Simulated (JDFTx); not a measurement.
**Single-point calculation of GaAs**

System: GaAs (Pmm2, 2 atoms in the cell).
Method: Kohn-Sham DFT of a periodic cell, PBEsol, PseudoDojo-SR-PBEsol-0.4.1-standard, no spin polarisation (JDFTx 1.7.0 (patched build)).

The structure derives from a Materials Project entry.

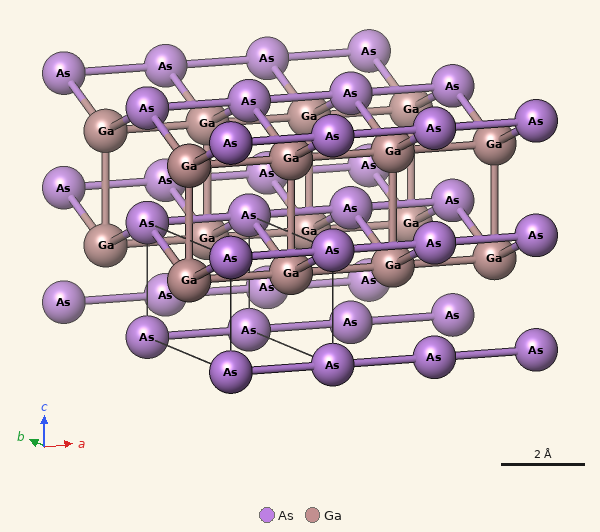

*The structure (ball-and-stick view of the cell of the calculation, repeated 3 × 2 × 2, seen slightly off an axis). An atom can appear more than once, as a periodic image.*

## The input
```
lattice \
    5.0551364361     0.0000000000     0.0000000000 \
    0.0000000000     9.9578702397     0.0000000000 \
    0.0000000000     0.0000000000     5.3329960963
coords-type Lattice
ion As     0.0000000000     0.0000000000     0.0006130000 1
ion Ga     0.0000000000     0.5000000000     0.6493870000 1

ion-species pseudo/As.upf
ion-species pseudo/Ga.upf
elec-cutoff 42 336
elec-ex-corr gga-PBEsol
kpoint-folding 10 5 9
elec-smearing Fermi 0.0018374661
elec-n-bands 21
electronic-SCF nIterations 100 energyDiffThreshold 1e-09
electronic-minimize nIterations 30 energyDiffThreshold 1e-7
converge-empty-states yes
forces-output-coords Cartesian

dump-name run.$VAR
dump End Ecomponents EigStats BandEigs Kpoints Forces Stress
```

Run on 1 thread of AMD EPYC (Zen 5), 32 GiB of memory available, shared host.

Run as:
```bash
jdftx -c 1 -i GaAs.in -o GaAs.out
```

## Log
```
*************** JDFTx 1.7.0 (patched build) ***************

Input parsed successfully to the following command list (including defaults):
[... the input with its defaults ...]

---------- Setting up symmetries ----------

Found 8 point-group symmetries of the bravais lattice
Found 4 space-group symmetries with basis
Applied RMS atom displacement 0 bohrs to make symmetries exact.

---------- Initializing the Grid ----------
R =
[      5.05514            0            0  ]
[            0      9.95787            0  ]
[            0            0        5.333  ]
unit cell volume = 268.454
G =
[    1.24293          0          0  ]
[          0   0.630977          0  ]
[          0          0    1.17817  ]
Minimum fftbox size, Smin = [  44  84  48  ]
Chosen fftbox size, S = [  48  84  48  ]

---------- Initializing tighter grid for wavefunction operations ----------
R =
[      5.05514            0            0  ]
[            0      9.95787            0  ]
[            0            0        5.333  ]
unit cell volume = 268.454
G =
[    1.24293          0          0  ]
[          0   0.630977          0  ]
[          0          0    1.17817  ]
Minimum fftbox size, Smin = [  32  60  32  ]
Chosen fftbox size, S = [  32  60  32  ]

---------- Exchange Correlation functional ----------
Initalized PBEsol GGA exchange.
Initalized PBEsol GGA correlation.

---------- Setting up pseudopotentials ----------
Width of ionic core gaussian charges (only for fluid interactions / plotting) set to 0

Reading pseudopotential file 'pseudo/As.upf':
  'As' pseudopotential, 'PBESOL' functional
  Generated using ONCVPSP code by D. R. Hamann
  15 valence electrons, 3 orbitals, 6 projectors, 1001 radial grid points, with lMax = 2
    3D    l: 2   occupation: 10.0   eigenvalue: -1.493596
    4S    l: 0   occupation:  2.0   eigenvalue: -0.532985
    4P    l: 1   occupation:  3.0   eigenvalue: -0.190970
  Core radius for overlap checks: 1.74 bohrs.

Reading pseudopotential file 'pseudo/Ga.upf':
  'Ga' pseudopotential, 'PBESOL' functional
  Generated using ONCVPSP code by D. R. Hamann
  13 valence electrons, 3 orbitals, 6 projectors, 1001 radial grid points, with lMax = 2
    3D    l: 2   occupation: 10.0   eigenvalue: -0.704192
    4S    l: 0   occupation:  2.0   eigenvalue: -0.329374
    4P    l: 1   occupation:  1.0   eigenvalue: -0.094479
  Core radius for overlap checks: 1.84 bohrs.

Initialized 2 species with 2 total atoms.

Folded 1 k-points by 10x5x9 to 450 k-points.

---------- Setting up k-points, bands, fillings ----------
Adding inversion symmetry to k-mesh for non-inversion-symmetric unit cell.
Reduced to 90 k-points under symmetry.
Computing the number of bands and number of electrons
Calculating initial fillings.
nElectrons:  28.000000   nBands: 21   nStates: 90

----- Setting up reduced wavefunction bases (one per k-point) -----
average nbasis = 3490.007 , ideal nbasis = 3490.105

---------- Setting up ewald sum ----------
Optimum gaussian width for ewald sums = 2.292778 bohr.
Real space sum over 1521 unit cells with max indices [  6  4  6  ]
Reciprocal space sum over 2057 terms with max indices [  5  8  5  ]

---------- Allocating electronic variables ----------
Initializing wave functions:  linear combination of atomic orbitals
Note: number of bands (21) exceeds available atomic orbitals (18)
As pseudo-atom occupations:   s ( 2 )  p ( 3 )  d ( 10 )
Ga pseudo-atom occupations:   s ( 2 )  p ( 1 )  d ( 10 )
	FillingsUpdate:  mu: +0.405972379  nElectrons: 28.000000
LCAOMinimize: Iter:   0  F: -163.0787771692198476  |grad|_K:  1.722e-04  alpha:  1.000e+00
	FillingsUpdate:  mu: +0.405614977  nElectrons: 28.000000
LCAOMinimize: Iter:   1  F: -163.0789489808943813  |grad|_K:  7.159e-05  alpha:  2.810e-01  linmin: -2.664e-03  cgtest:  7.750e-02
	FillingsUpdate:  mu: +0.405808689  nElectrons: 28.000000
LCAOMinimize: Iter:   2  F: -163.0790191009106422  |grad|_K:  8.359e-06  alpha:  6.698e-01  linmin: -6.114e-03  cgtest: -1.370e-01
	FillingsUpdate:  mu: +0.405780808  nElectrons: 28.000000
LCAOMinimize: Iter:   3  F: -163.0790195396953095  |grad|_K:  2.982e-06  alpha:  3.019e-01  linmin: -2.447e-04  cgtest: -1.151e-01
	FillingsUpdate:  mu: +0.405789588  nElectrons: 28.000000
LCAOMinimize: Iter:   4  F: -163.0790196453901046  |grad|_K:  3.038e-07  alpha:  5.974e-01  linmin:  7.331e-05  cgtest:  1.577e-01
LCAOMinimize: Encountered beta<0, resetting CG.
LCAOMinimize: Converged (|Delta F|<1.000000e-06 for 2 iters).

-------- Electronic minimization -----------
Will mix electronic density at each iteration.
	FillingsUpdate:  mu: +0.405789588  nElectrons: 28.000000
	FillingsUpdate:  mu: +0.395720910  nElectrons: 28.000000
SCF: Cycle:  0   F: -163.118395067977644   dF: -3.938e-02   |Residual|: 2.195e-02   |deigs|: 2.520e-01
	FillingsUpdate:  mu: +0.394908022  nElectrons: 28.000000
SCF: Cycle:  1   F: -163.119252548499560   dF: -8.575e-04   |Residual|: 1.141e-02   |deigs|: 5.950e-03
	FillingsUpdate:  mu: +0.394746078  nElectrons: 28.000000
SCF: Cycle:  2   F: -163.119302675222173   dF: -5.013e-05   |Residual|: 3.614e-03   |deigs|: 1.625e-03
	FillingsUpdate:  mu: +0.394787681  nElectrons: 28.000000
SCF: Cycle:  3   F: -163.119305936632372   dF: -3.261e-06   |Residual|: 9.878e-04   |deigs|: 2.623e-04
	FillingsUpdate:  mu: +0.394830914  nElectrons: 28.000000
SCF: Cycle:  4   F: -163.119307003400024   dF: -1.067e-06   |Residual|: 2.126e-04   |deigs|: 2.456e-04
	FillingsUpdate:  mu: +0.394845826  nElectrons: 28.000000
SCF: Cycle:  5   F: -163.119307232919539   dF: -2.295e-07   |Residual|: 7.804e-05   |deigs|: 8.860e-05
	FillingsUpdate:  mu: +0.394850809  nElectrons: 28.000000
SCF: Cycle:  6   F: -163.119307315323169   dF: -8.240e-08   |Residual|: 1.758e-05   |deigs|: 1.295e-04
	FillingsUpdate:  mu: +0.394851298  nElectrons: 28.000000
SCF: Cycle:  7   F: -163.119307338391394   dF: -2.307e-08   |Residual|: 5.111e-06   |deigs|: 6.265e-05
	FillingsUpdate:  mu: +0.394851592  nElectrons: 28.000000
SCF: Cycle:  8   F: -163.119307348983881   dF: -1.059e-08   |Residual|: 2.293e-06   |deigs|: 5.766e-05
	FillingsUpdate:  mu: +0.394851639  nElectrons: 28.000000
SCF: Cycle:  9   F: -163.119307351806242   dF: -2.822e-09   |Residual|: 9.612e-07   |deigs|: 3.142e-05
	FillingsUpdate:  mu: +0.394851664  nElectrons: 28.000000
SCF: Cycle: 10   F: -163.119307353435119   dF: -1.629e-09   |Residual|: 7.027e-07   |deigs|: 8.095e-05
	FillingsUpdate:  mu: +0.394851686  nElectrons: 28.000000
SCF: Cycle: 11   F: -163.119307353762565   dF: -3.274e-10   |Residual|: 2.329e-07   |deigs|: 5.131e-05
	FillingsUpdate:  mu: +0.394851685  nElectrons: 28.000000
SCF: Cycle: 12   F: -163.119307353998011   dF: -2.354e-10   |Residual|: 1.936e-07   |deigs|: 7.001e-05
SCF: Converged (|Delta E|<1.000000e-09 for 2 iters).

Setting wave functions to eigenvectors of Hamiltonian
Converging empty states (this may take a while): |deigs|: 2.417e-04

# Stress tensor in Cartesian coordinates [Eh/a0^3]:
[  0.000168752            0            0  ]
[            0  9.08863e-05            0  ]
[            0            0  9.65353e-05  ]

# Ionic positions in lattice coordinates:
ion As   0.000000000000000   0.000000000000000   0.000613000000000 1
ion Ga   0.000000000000000   0.500000000000000   0.649387000000000 1

# Forces in Cartesian coordinates:
force As   0.000000000000000   0.000000000000000  -0.001389291339601 1
force Ga   0.000000000000000   0.000000000000000   0.001392653263397 1

# Energy components:
   Eewald =     -109.4085050301876123
       EH =       48.9089780620737073
     Eloc =     -126.0143596678130251
      Enl =      -90.3533507151613122
      Exc =      -44.1893598814727540
 Exc_core =       19.1589421044105919
       KE =      138.7786402782695063
-------------------------------------
     Etot =     -163.1190148498808981
       TS =        0.0002925041171221
-------------------------------------
        F =     -163.1193073539980105

IonicMinimize: Iter:   0  F: -163.119307353998011  |grad|_K:  8.031e-04
IonicMinimize: None of the convergence criteria satisfied after 0 iterations.

#--- Lowdin population analysis ---
# oxidation-state As +0.096
# oxidation-state Ga -0.044

Dumping 'run.eigStats' ...
	eMin: -0.925719 at state 0 ( [ +0.000000 +0.000000 +0.000000 ] spin 0 )
	HOMO: +0.393562 at state 56 ( [ +0.300000 +0.400000 +0.111111 ] spin 0 )
	mu  : +0.394852
	LUMO: +0.396556 at state 89 ( [ +0.500000 +0.400000 +0.444444 ] spin 0 )
	eMax: +0.959334 at state 4 ( [ +0.000000 +0.000000 +0.444444 ] spin 0 )
	HOMO-LUMO gap: +0.002994
	Optical gap  : +0.026939 at state 49 ( [ +0.300000 +0.000000 +0.444444 ] spin 0 )
Done!
```

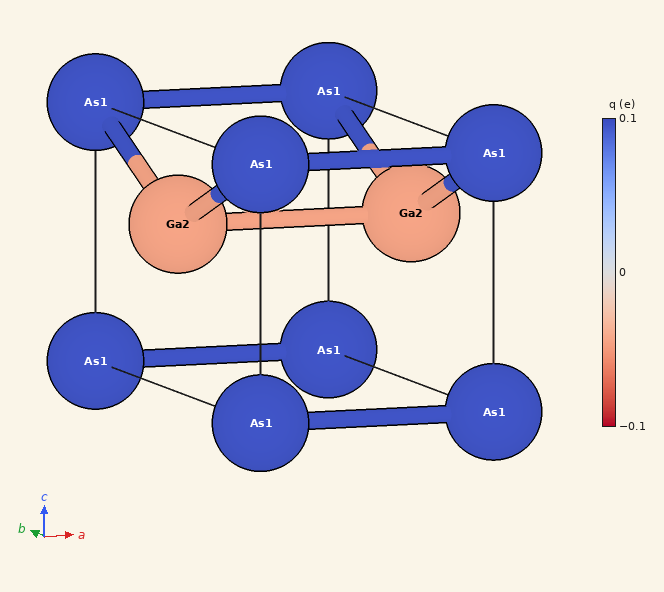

*Löwdin charges, as the colour of each atom (ball-and-stick view of the cell of the calculation, seen slightly off an axis; atoms are numbered from 1 in the order of the input).*

By element: As +0.10 and Ga −0.04 e.

## Results in brief

| quantity | value |
| --- | --- |
| outcome | converged |
| space group (tolerance 0.01 Å) | Pmm2 (25) |
| electrons treated | 28 |
| free energy | −4438.7025 eV |
| Fermi energy | 10.744 eV |
| gap on the k-point mesh | none (metallic) |
| pressure | −3.49 GPa |
| largest force (length of the vector) | 0.072 eV/Å |
| wall time | 85 s |
| peak memory | 0.33 GiB |
